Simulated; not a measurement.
# AlN: what the fields show

Input

```
crystal:
  lattice:
    - [3.1066984497, 0.0, 0.0]
    - [-1.5533492249, 2.6904797793, 0.0]
    - [0.1493569038, 0.0, 4.9785634599]
  atoms:
    - { symbol: Al, position: [0.6658724257, 0.333343382, 0.499215112] }
    - { symbol: Al, position: [0.3325290438, 0.666656618, 0.999215112] }
    - { symbol: "N", position: [0.6674387482, 0.3332789659, 0.880784888] }
    - { symbol: "N", position: [0.3341597823, 0.6667210341, 0.380784888] }
basis:
  ecutwfc: 500
kpoints:
  mp_grid: { grid: [9, 9, 6] }
hamiltonian:
  xc: r2scan
scf:
  occupations: { method: gaussian, width: 0.02 }
output:
  forces: true
  stress: true
  eigenvalues: true
  write_density: true
  write_potential: true
  elf: true
  volumetric_format: npy
relax:
  adjacent_minimum: "off"
  f_tol: 0.008
  max_steps: 40
```

Launched as:

```sh
dft run input.yaml --threads 1 --pin off --max-ram 2560MiB --backend cpu --events-out ev --progress --plain --runs-dir out
```

Below, planes, directions and counts refer to the conventional cell (a = 3.11 Å, b = 5.38 Å, c = 4.98 Å, α = 90.00°, β = 91.72°, γ = 90.00°).

The fields are those of the relaxed geometry.

Space group Cc; a cell that goes back to a database of computed crystals (as listed there, or changed since), not necessarily the ambient phase.

The calculation used an electronic-structure code, DFT r2SCAN, scalar-relativistic, plane waves, PAW.

The density is the valence pseudo-density of a PAW calculation; it isn't the true density close to the nuclei.

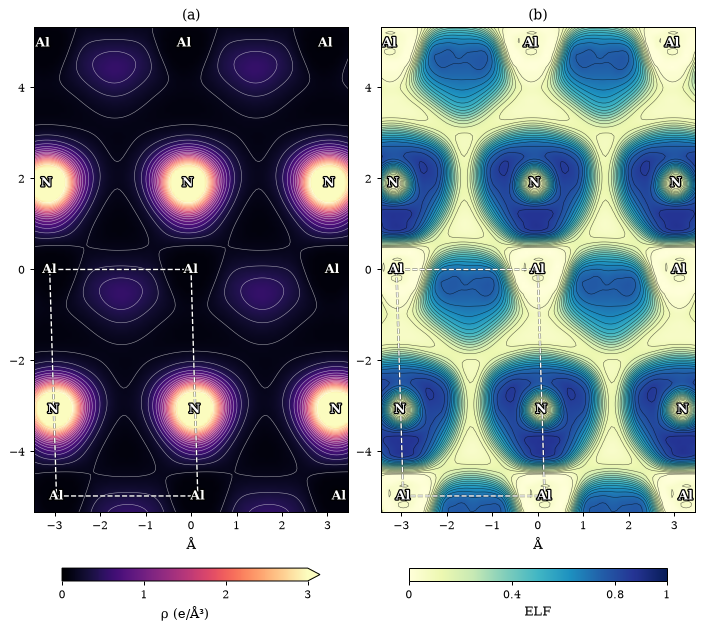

Figure 1. (a) valence charge density (pseudo); (b) ELF on the (010) plane of the conventional cell.

Question: What does the map show?

Answer: Atoms in the plane: Al and N.
Atoms just off the plane (Al, 0.9 Å away and N, 0.9 Å away) can leave unmarked features too.
Al–N (1.90 Å): ρ is about 0.68 e/Å³ halfway; the ELF peaks at about 0.90 between the atoms; a polar covalent bond.
Between the atoms the lowest density in this plane is 0.07 e/Å³.

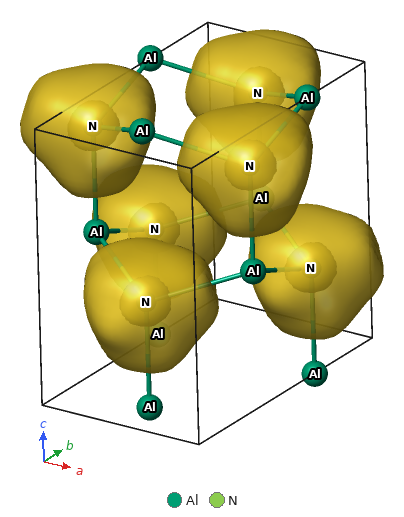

Figure 2. Isosurface of the electron localisation function at 0.65 (yellow), seen at an oblique angle. Only the valence region is drawn (cores and ρ < 0.01 e/Å³ removed). Sticks mark near contacts.

Question: Describe the localisation domains.

Answer: The surface consists of four regions on N in which the atom's valence shell and bonds are merged, counted in one cell of 8 atoms. Regions shared between cells count once.


Al–N (1.88 Å): the ELF peaks at about 0.90 between the atoms: a polar covalent bond.

Question: Metal or insulator at this level of theory?

Answer: It is gapped, with a Kohn–Sham gap of 4.8 eV on the k-point mesh, an upper bound to the gap of this method.

Time and hardware: the r2SCAN relaxation behind this (4 atoms in its input) took 74 s of wall time on one thread of Arm Neoverse V1, with a peak memory of 0.53 GiB. The host was shared, so the time is rough. The program was a development build.
